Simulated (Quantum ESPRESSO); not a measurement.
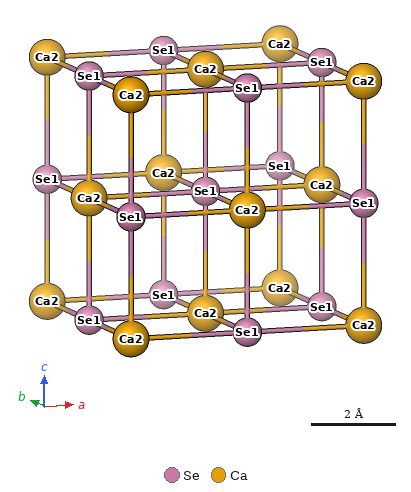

The input geometry (ball-and-stick view of the cell 4 times as large as that of the calculation, set on its symmetry axes, seen slightly off an axis; atoms are numbered from 1 in the order of the input). An atom can appear more than once, as a periodic image.

Electronic-structure run, with input and output: CaSe

The run: band-structure run of CaSe (2 atoms in the cell). Method and program: Kohn-Sham DFT of a periodic cell, PBEsol, GBRV 1.5 PBEsol, no spin polarisation (Quantum ESPRESSO 7.5).

The structure derives from an entry of the Crystallography Open Database.

### Output
```
This program is part of the open-source Quantum ESPRESSO suite
     for quantum simulation of materials; please cite
         "P. Giannozzi et al., J. Phys.:Condens. Matter 21 395502 (2009);
         "P. Giannozzi et al., J. Phys.:Condens. Matter 29 465901 (2017);
         "P. Giannozzi et al., J. Chem. Phys. 152 154105 (2020);
          URL
     in publications or presentations arising from this work. More details at

     Message from routine setup:
     using ibrav=0 with symmetry is DISCOURAGED, use correct ibrav instead

     K-points division:     npool     =       2
     Subspace diagonalization in iterative solution of the eigenvalue problem:
     a serial algorithm will be used

     G-vector sticks info
     --------------------
     sticks:   dense  smooth     PW     G-vecs:    dense   smooth      PW
     Sum        1531     769    241                39957    14211    2421

     Using Slab Decomposition

     bravais-lattice index     =            0
     lattice parameter (alat)  =       7.8998  a.u.
     unit-cell volume          =     348.6100 (a.u.)^3
     number of atoms/cell      =            2
     number of atomic types    =            2
     number of electrons       =        16.00
     number of Kohn-Sham states=           14
     kinetic-energy cutoff     =      45.0000  Ry
     charge density cutoff     =     360.0000  Ry
     scf convergence threshold =      4.0E-10
     mixing beta               =       0.5000
     number of iterations used =            8  plain     mixing
     Exchange-correlation= SLA  PW   PSX  PSC
                           (   1   4  10   8   0   0   0)

     celldm(1)=   7.899840  celldm(2)=   0.000000  celldm(3)=   0.000000
     celldm(4)=   0.000000  celldm(5)=   0.000000  celldm(6)=   0.000000

     crystal axes: (cart. coord. in units of alat)
               a(1) = (   0.000000   0.707107   0.707107 )
               a(2) = (   0.707107   0.000000   0.707107 )
               a(3) = (   0.707107   0.707107   0.000000 )

     reciprocal axes: (cart. coord. in units 2 pi/alat)
               b(1) = ( -0.707107  0.707107  0.707107 )
               b(2) = (  0.707107 -0.707107  0.707107 )
               b(3) = (  0.707107  0.707107 -0.707107 )

     PseudoPot. # 1 for Se read from file:
     se_pbesol_v1.uspp.F.UPF
     Pseudo is Ultrasoft + core correction, Zval =  6.0
     Generated by new atomic code, or converted to UPF format
     Using radial grid of  877 points,  6 beta functions with:
                l(1) =   0
                l(2) =   0
                l(3) =   1
                l(4) =   1
                l(5) =   2
                l(6) =   2
     Q(r) pseudized with  8 coefficients,  rinner =    1.300   1.300   1.300
                                                       1.300   1.300

     PseudoPot. # 2 for Ca read from file:
     ca_pbesol_v1.uspp.F.UPF
     Pseudo is Ultrasoft + core correction, Zval = 10.0
     Generated by new atomic code, or converted to UPF format
     Using radial grid of  845 points,  6 beta functions with:
                l(1) =   0
                l(2) =   0
                l(3) =   1
                l(4) =   1
                l(5) =   2
                l(6) =   2
     Q(r) pseudized with  8 coefficients,  rinner =    1.500   1.500   1.500
                                                       1.500   1.500

     atomic species   valence    mass     pseudopotential
     Se                6.00    78.97100     Se( 1.00)
     Ca               10.00    40.07800     Ca( 1.00)

     48 Sym. Ops., with inversion, found

   Cartesian axes

     site n.     atom                  positions (alat units)
         1        Se     tau(   1) = (   0.7071068   0.7071068   0.7071068  )
         2        Ca     tau(   2) = (   0.0000000   0.0000000   0.0000000  )

     number of k points=    29  Fermi-Dirac smearing, width (Ry)=  0.0037
                       cart. coord. in units 2pi/alat
        k(    1) = (   0.0000000   0.0000000   0.0000000), wk =   0.0039062
        k(    2) = (   0.0883883   0.0883883  -0.0883883), wk =   0.0312500
        k(    3) = (   0.1767767   0.1767767  -0.1767767), wk =   0.0312500
        k(    4) = (   0.2651650   0.2651650  -0.2651650), wk =   0.0312500
        k(    5) = (  -0.3535534  -0.3535534   0.3535534), wk =   0.0156250
        k(    6) = (   0.1767767   0.0000000   0.0000000), wk =   0.0234375
        k(    7) = (   0.2651650   0.0883883  -0.0883883), wk =   0.0937500
        k(    8) = (   0.3535534   0.1767767  -0.1767767), wk =   0.0937500
        k(    9) = (  -0.2651650  -0.4419417   0.4419417), wk =   0.0937500
        k(   10) = (  -0.1767767  -0.3535534   0.3535534), wk =   0.0937500
        k(   11) = (  -0.0883883  -0.2651650   0.2651650), wk =   0.0937500
        k(   12) = (   0.0000000  -0.1767767   0.1767767), wk =   0.0468750
        k(   13) = (   0.3535534   0.0000000   0.0000000), wk =   0.0234375
        k(   14) = (   0.4419417   0.0883883  -0.0883883), wk =   0.0937500
        k(   15) = (  -0.1767767  -0.5303301   0.5303301), wk =   0.0937500
        k(   16) = (  -0.0883883  -0.4419417   0.4419417), wk =   0.0937500
        k(   17) = (   0.0000000  -0.3535534   0.3535534), wk =   0.0468750
        k(   18) = (   0.5303301  -0.0000000   0.0000000), wk =   0.0234375
        k(   19) = (  -0.0883883  -0.6187184   0.6187184), wk =   0.0937500
        k(   20) = (   0.0000000  -0.5303301   0.5303301), wk =   0.0468750
        k(   21) = (  -0.7071068   0.0000000   0.0000000), wk =   0.0117188
        k(   22) = (   0.3535534   0.1767767   0.0000000), wk =   0.0937500
        k(   23) = (  -0.2651650  -0.4419417   0.6187184), wk =   0.1875000
        k(   24) = (  -0.1767767  -0.3535534   0.5303301), wk =   0.0937500
        k(   25) = (  -0.1767767  -0.5303301   0.7071068), wk =   0.0937500
        k(   26) = (  -0.0883883  -0.4419417   0.6187184), wk =   0.1875000
        k(   27) = (   0.0000000  -0.3535534   0.5303301), wk =   0.0937500
        k(   28) = (  -0.7071068   0.1767767  -0.0000000), wk =   0.0468750
        k(   29) = (  -0.7071068   0.3535534   0.0000000), wk =   0.0234375

     Dense  grid:    39957 G-vectors     FFT dimensions: (  48,  48,  48)

     Smooth grid:    14211 G-vectors     FFT dimensions: (  36,  36,  36)

     Initial potential from superposition of free atoms

     starting charge      15.9948, renormalised to      16.0000
     Starting wfcs are   14 randomized atomic wfcs

     Self-consistent Calculation

     iteration #  1     ecut=    45.00 Ry     beta= 0.50
     Davidson diagonalization with overlap
     ethr =  1.00E-02,  avg # of iterations =  3.2

     Threshold (ethr) on eigenvalues was too large:
     Diagonalizing with lowered threshold

     Davidson diagonalization with overlap
     ethr =  2.52E-04,  avg # of iterations =  2.9

     total energy              =    -118.44210216 Ry
     estimated scf accuracy    <       0.03791555 Ry

     iteration #  2     ecut=    45.00 Ry     beta= 0.50
     Davidson diagonalization with overlap
     ethr =  2.37E-04,  avg # of iterations =  2.0

     total energy              =    -118.44849452 Ry
     estimated scf accuracy    <       0.00304614 Ry

     iteration #  3     ecut=    45.00 Ry     beta= 0.50
     Davidson diagonalization with overlap
     ethr =  1.90E-05,  avg # of iterations =  2.5

     total energy              =    -118.44893982 Ry
     estimated scf accuracy    <       0.00065937 Ry

     iteration #  4     ecut=    45.00 Ry     beta= 0.50
     Davidson diagonalization with overlap
     ethr =  4.12E-06,  avg # of iterations =  2.9

     total energy              =    -118.44896912 Ry
     estimated scf accuracy    <       0.00002249 Ry

     iteration #  5     ecut=    45.00 Ry     beta= 0.50
     Davidson diagonalization with overlap
     ethr =  1.41E-07,  avg # of iterations =  4.3

     total energy              =    -118.44898208 Ry
     estimated scf accuracy    <       0.00000018 Ry

     iteration #  6     ecut=    45.00 Ry     beta= 0.50
     Davidson diagonalization with overlap
     ethr =  1.14E-09,  avg # of iterations =  6.2

     total energy              =    -118.44898277 Ry
     estimated scf accuracy    <       0.00000002 Ry

     iteration #  7     ecut=    45.00 Ry     beta= 0.50
     Davidson diagonalization with overlap
     ethr =  1.19E-10,  avg # of iterations =  2.9

     total energy              =    -118.44898278 Ry
     estimated scf accuracy    <          7.2E-09 Ry

     iteration #  8     ecut=    45.00 Ry     beta= 0.50
     Davidson diagonalization with overlap
     ethr =  4.52E-11,  avg # of iterations =  2.3

     End of self-consistent calculation

          k = 0.0000 0.0000 0.0000 (  1807 PWs)   bands (ev):

   -33.6212 -14.6923 -14.6923 -14.6923  -5.8966   5.9340   5.9340   5.9340
     9.1255   9.5868   9.5868   9.5868  10.1884  10.1884

          k = 0.0884 0.0884-0.0884 (  1790 PWs)   bands (ev):

   -33.6201 -14.7103 -14.6935 -14.6935  -5.8025   5.1435   5.6904   5.6904
     9.4518   9.8024   9.8024  10.1587  10.5983  10.5983

          k = 0.1768 0.1768-0.1768 (  1799 PWs)   bands (ev):

   -33.6176 -14.7529 -14.6964 -14.6964  -5.5637   3.8887   5.2245   5.2245
     9.5648  10.3280  10.3280  11.5856  11.6007  11.6007

          k = 0.2652 0.2652-0.2652 (  1784 PWs)   bands (ev):

   -33.6151 -14.7947 -14.6993 -14.6993  -5.3046   2.9454   4.8571   4.8571
     9.9250  11.0180  11.0180  11.8634  12.7102  12.7103

          k =-0.3536-0.3536 0.3536 (  1772 PWs)   bands (ev):

   -33.6141 -14.8117 -14.7005 -14.7005  -5.1898   2.5964   4.7235   4.7235
    10.3135  11.3864  11.4263  11.4264  13.4785  13.4785

          k = 0.1768 0.0000 0.0000 (  1796 PWs)   bands (ev):

   -33.6198 -14.7088 -14.6973 -14.6973  -5.7771   4.9192   5.6969   5.6969
     9.2376   9.7176  10.1451  10.1451  10.2912  11.3742

          k = 0.2652 0.0884-0.0884 (  1792 PWs)   bands (ev):

   -33.6178 -14.7395 -14.7021 -14.6996  -5.6018   4.0780   5.2652   5.3729
     9.1980  10.2026  10.5115  10.9017  10.9566  12.5979

          k = 0.3536 0.1768-0.1768 (  1774 PWs)   bands (ev):

   -33.6153 -14.7787 -14.7049 -14.7039  -5.3657   3.2547   4.7802   4.9923
     9.5253  10.9168  11.1277  11.7319  11.8142  13.1933

          k =-0.2652-0.4419 0.4419 (  1777 PWs)   bands (ev):

   -33.6138 -14.8021 -14.7093 -14.7043  -5.2084   2.7918   4.5462   4.7586
    10.1410  11.3164  11.4924  11.5949  12.6488  13.2934

          k =-0.1768-0.3536 0.3536 (  1782 PWs)   bands (ev):

   -33.6141 -14.7970 -14.7122 -14.7005  -5.2385   2.8813   4.6047   4.7535
    10.2501  11.0569  11.3396  11.7614  12.2103  13.4468

          k =-0.0884-0.2652 0.2652 (  1783 PWs)   bands (ev):

   -33.6161 -14.7670 -14.7103 -14.6958  -5.4345   3.4941   4.9317   4.9795
     9.8917  10.3983  11.0070  11.0496  12.1838  12.6850

          k = 0.0000-0.1768 0.1768 (  1797 PWs)   bands (ev):

   -33.6186 -14.7308 -14.7027 -14.6929  -5.6659   4.3920   5.3587   5.4146
     9.7865   9.9197  10.0287  10.4003  11.5018  11.5151

          k = 0.3536 0.0000 0.0000 (  1812 PWs)   bands (ev):

   -33.6165 -14.7430 -14.7095 -14.7095  -5.5297   3.7825   5.3107   5.3107
     8.5726  10.3256  10.5546  11.2420  11.2420  13.8848

          k = 0.4419 0.0884-0.0884 (  1772 PWs)   bands (ev):

   -33.6145 -14.7650 -14.7164 -14.7142  -5.3863   3.4323   4.8723   5.0825
     8.6501  10.9429  10.9508  11.6778  11.6863  13.3440

          k =-0.1768-0.5303 0.5303 (  1776 PWs)   bands (ev):

   -33.6129 -14.7810 -14.7279 -14.7136  -5.2520   3.2398   4.3047   4.8476
     9.2586  11.5563  11.6237  11.8410  11.8689  12.6972

          k =-0.0884-0.4419 0.4419 (  1774 PWs)   bands (ev):

   -33.6128 -14.7816 -14.7376 -14.7080  -5.2089   3.1874   4.1035   4.7323
    10.1931  11.0153  11.3000  11.6871  12.7656  12.7877

          k = 0.0000-0.3536 0.3536 (  1780 PWs)   bands (ev):

   -33.6141 -14.7753 -14.7309 -14.7006  -5.2861   3.2461   4.4021   4.7844
    10.6440  10.7707  10.8999  11.3104  12.2033  13.4357

          k = 0.5303-0.0000 0.0000 (  1760 PWs)   bands (ev):

   -33.6132 -14.7695 -14.7217 -14.7217  -5.3566   3.3762   5.0629   5.0629
     8.0522  10.8439  10.8949  11.8871  11.8871  12.4822

          k =-0.0884-0.6187 0.6187 (  1766 PWs)   bands (ev):

   -33.6121 -14.7739 -14.7323 -14.7229  -5.2940   3.4076   4.6137   4.9436
     8.3189  11.1820  11.3640  11.8470  11.8913  12.0234

          k = 0.0000-0.5303 0.5303 (  1780 PWs)   bands (ev):

   -33.6120 -14.7635 -14.7545 -14.7172  -5.2329   3.6376   3.8484   4.8068
     9.1308  11.5882  11.6421  11.6426  11.8787  12.4671

          k =-0.7071 0.0000 0.0000 (  1772 PWs)   bands (ev):

   -33.6118 -14.7783 -14.7267 -14.7267  -5.3110   3.3710   4.9858   4.9858
     7.8637  10.8841  10.9729  11.9620  11.9770  11.9770

          k = 0.3536 0.1768 0.0000 (  1779 PWs)   bands (ev):

   -33.6158 -14.7591 -14.7157 -14.7016  -5.4425   3.5768   4.9556   5.0188
     9.2826  10.5609  11.0748  11.0840  11.7446  13.4651

          k =-0.2652-0.4419 0.6187 (  1776 PWs)   bands (ev):

   -33.6138 -14.7801 -14.7247 -14.7066  -5.2759   3.1986   4.4729   4.7729
     9.7551  11.1067  11.4147  11.5847  12.0155  13.6674

          k =-0.1768-0.3536 0.5303 (  1776 PWs)   bands (ev):

   -33.6129 -14.7893 -14.7265 -14.7099  -5.2045   3.0555   4.2781   4.6821
    10.3433  10.6434  11.6464  11.9091  12.2674  13.1240

          k =-0.1768-0.5303 0.7071 (  1771 PWs)   bands (ev):

   -33.6130 -14.7714 -14.7288 -14.7191  -5.2983   3.3786   4.6503   4.7463
     8.8387  10.9763  11.6209  11.8196  11.8483  12.5733

          k =-0.0884-0.4419 0.6187 (  1777 PWs)   bands (ev):

   -33.6121 -14.7689 -14.7431 -14.7218  -5.2289   3.5153   4.0764   4.5976
     9.5295  11.0328  11.4192  11.8164  11.9217  13.2119

          k = 0.0000-0.3536 0.5303 (  1773 PWs)   bands (ev):

   -33.6125 -14.7696 -14.7461 -14.7149  -5.2191   3.4200   4.0362   4.6061
    10.3975  10.4390  11.2742  11.7480  12.2062  13.7108

          k =-0.7071 0.1768-0.0000 (  1774 PWs)   bands (ev):

   -33.6118 -14.7707 -14.7342 -14.7302  -5.2658   3.5059   4.5504   4.5795
     8.6791  11.0242  11.5987  11.7593  11.9800  12.1757

          k =-0.7071 0.3536 0.0000 (  1768 PWs)   bands (ev):

   -33.6118 -14.7524 -14.7524 -14.7337  -5.2196   3.9151   3.9151   4.2342
    10.2843  10.2843  11.1404  11.6682  11.9830  14.5431

     the Fermi energy is     6.8811 ev

!    total energy              =    -118.44898278 Ry
     estimated scf accuracy    <          8.5E-11 Ry
     smearing contrib. (-TS)   =      -0.00000000 Ry
     internal energy E=F+TS    =    -118.44898278 Ry

     The total energy is F=E-TS. E is the sum of the following terms:
     one-electron contribution =     -29.01238299 Ry
     hartree contribution      =      19.36526309 Ry
     xc contribution           =     -41.28440138 Ry
     ewald contribution        =     -67.51746150 Ry

     convergence has been achieved in   8 iterations

     Forces acting on atoms (cartesian axes, Ry/au):

     atom    1 type  1   force =    -0.00000000    0.00000000    0.00000000
     atom    2 type  2   force =    -0.00000000   -0.00000000   -0.00000000

     Total force =     0.000000     Total SCF correction =     0.000000

     Computing stress (Cartesian axis) and pressure

          total   stress  (Ry/bohr**3)                   (kbar)     P=      -11.14
  -0.00007570   0.00000000   0.00000000          -11.14        0.00        0.00
   0.00000000  -0.00007570  -0.00000000            0.00      -11.14       -0.00
   0.00000000  -0.00000000  -0.00007570            0.00       -0.00      -11.14

=------------------------------------------------------------------------------=
   JOB DONE.
=------------------------------------------------------------------------------=
```

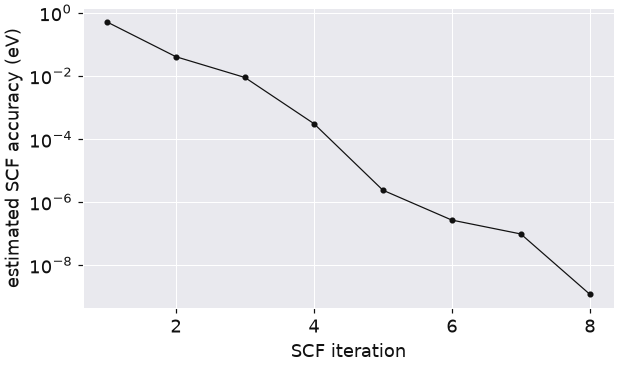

Convergence of the self-consistent field: estimated SCF accuracy against the iteration. The field takes 8 iterations in all.

This output came from the following input.

### The input
```
&CONTROL
  calculation = 'scf'
  prefix = 'pwscf'
  outdir = './tmp'
  pseudo_dir = './pseudo'
  tprnfor = .true.
  tstress = .true.
  disk_io = 'low'
/
&SYSTEM
  ibrav = 0
  nat = 2
  ntyp = 2
  ecutwfc = 45
  ecutrho = 360
  nbnd = 14
  occupations = 'smearing'
  smearing = 'fd'
  degauss = 0.00367493
/
&ELECTRONS
  conv_thr = 4d-10
  electron_maxstep = 120
  mixing_beta = 0.5
/
ATOMIC_SPECIES
Se    78.9710 se_pbesol_v1.uspp.F.UPF
Ca    40.0780 ca_pbesol_v1.uspp.F.UPF
CELL_PARAMETERS angstrom
   0.0000000000    2.9560000000    2.9560000000
   2.9560000000    0.0000000000    2.9560000000
   2.9560000000    2.9560000000    0.0000000000
ATOMIC_POSITIONS crystal
Se     0.5000000000    0.5000000000    0.5000000000
Ca     0.0000000000    0.0000000000    0.0000000000
K_POINTS automatic
8 8 8 0 0 0
```

### File bands.in
```
&CONTROL
  calculation = 'bands'
  prefix = 'pwscf'
  outdir = './tmp'
  pseudo_dir = './pseudo'
  disk_io = 'low'
  verbosity = 'high'
/
&SYSTEM
  ibrav = 0
  nat = 2
  ntyp = 2
  ecutwfc = 45
  ecutrho = 360
  nbnd = 14
  occupations = 'smearing'
  smearing = 'fd'
  degauss = 0.00367493
/
&ELECTRONS
  conv_thr = 1d-08
  electron_maxstep = 120
  mixing_beta = 0.5
  diago_full_acc = .true.
  startingwfc = 'random'
/
ATOMIC_SPECIES
Se    78.9710 se_pbesol_v1.uspp.F.UPF
Ca    40.0780 ca_pbesol_v1.uspp.F.UPF
CELL_PARAMETERS angstrom
   0.0000000000    2.9560000000    2.9560000000
   2.9560000000    0.0000000000    2.9560000000
   2.9560000000    2.9560000000    0.0000000000
ATOMIC_POSITIONS crystal
Se     0.5000000000    0.5000000000    0.5000000000
Ca     0.0000000000    0.0000000000    0.0000000000
K_POINTS crystal
60
 0.0000000000  0.0000000000  0.0000000000 1
 0.0625000000  0.0000000000  0.0625000000 1
 0.1250000000  0.0000000000  0.1250000000 1
 0.1875000000  0.0000000000  0.1875000000 1
 0.2500000000  0.0000000000  0.2500000000 1
 0.3125000000  0.0000000000  0.3125000000 1
 0.3750000000  0.0000000000  0.3750000000 1
 0.4375000000  0.0000000000  0.4375000000 1
 0.5000000000  0.0000000000  0.5000000000 1
 0.5000000000  0.0625000000  0.5625000000 1
 0.5000000000  0.1250000000  0.6250000000 1
 0.5000000000  0.1875000000  0.6875000000 1
 0.5000000000  0.2500000000  0.7500000000 1
 0.4375000000  0.3125000000  0.7500000000 1
 0.3750000000  0.3750000000  0.7500000000 1
 0.3375000000  0.3375000000  0.6750000000 1
 0.3000000000  0.3000000000  0.6000000000 1
 0.2625000000  0.2625000000  0.5250000000 1
 0.2250000000  0.2250000000  0.4500000000 1
 0.1875000000  0.1875000000  0.3750000000 1
 0.1500000000  0.1500000000  0.3000000000 1
 0.1125000000  0.1125000000  0.2250000000 1
 0.0750000000  0.0750000000  0.1500000000 1
 0.0375000000  0.0375000000  0.0750000000 1
 0.0000000000  0.0000000000  0.0000000000 1
 0.0625000000  0.0625000000  0.0625000000 1
 0.1250000000  0.1250000000  0.1250000000 1
 0.1875000000  0.1875000000  0.1875000000 1
 0.2500000000  0.2500000000  0.2500000000 1
 0.3125000000  0.3125000000  0.3125000000 1
 0.3750000000  0.3750000000  0.3750000000 1
 0.4375000000  0.4375000000  0.4375000000 1
 0.5000000000  0.5000000000  0.5000000000 1
 0.5250000000  0.4500000000  0.5250000000 1
 0.5500000000  0.4000000000  0.5500000000 1
 0.5750000000  0.3500000000  0.5750000000 1
 0.6000000000  0.3000000000  0.6000000000 1
 0.6250000000  0.2500000000  0.6250000000 1
 0.5833333333  0.2500000000  0.6666666667 1
 0.5416666667  0.2500000000  0.7083333333 1
 0.5000000000  0.2500000000  0.7500000000 1
 0.5000000000  0.2857142857  0.7142857143 1
 0.5000000000  0.3214285714  0.6785714286 1
 0.5000000000  0.3571428571  0.6428571429 1
 0.5000000000  0.3928571429  0.6071428571 1
 0.5000000000  0.4285714286  0.5714285714 1
 0.5000000000  0.4642857143  0.5357142857 1
 0.5000000000  0.5000000000  0.5000000000 1
 0.4821428571  0.4821428571  0.5357142857 1
 0.4642857143  0.4642857143  0.5714285714 1
 0.4464285714  0.4464285714  0.6071428571 1
 0.4285714286  0.4285714286  0.6428571429 1
 0.4107142857  0.4107142857  0.6785714286 1
 0.3928571429  0.3928571429  0.7142857143 1
 0.3750000000  0.3750000000  0.7500000000 1
 0.6250000000  0.2500000000  0.6250000000 1
 0.5937500000  0.1875000000  0.5937500000 1
 0.5625000000  0.1250000000  0.5625000000 1
 0.5312500000  0.0625000000  0.5312500000 1
 0.5000000000  0.0000000000  0.5000000000 1
```

Run as:
```bash
OMP_NUM_THREADS=1 mpirun -n 2 pw.x -nk 2 -in pw.in > pw.out
OMP_NUM_THREADS=1 mpirun -n 2 pw.x -nk 2 -in bands.in > bands.out
```

### Summary

```csv
quantity,value
outcome,converged
space group (tolerance 0.01 Å),Fm-3m (225)
electrons treated,16
free energy,−1611.5805 eV
Fermi energy,6.881 eV
gap on the k-point mesh,1.93 eV
gap on the band path,1.93 eV
pressure,−1.11 GPa
largest force (length of the vector),under 0.001 eV/Å
hardware,"2 threads of Intel Xeon (Granite Rapids), 64 GiB of memory available, shared host"
wall time,22 s (CPU time 39 s)
peak memory,0.26 GiB
```
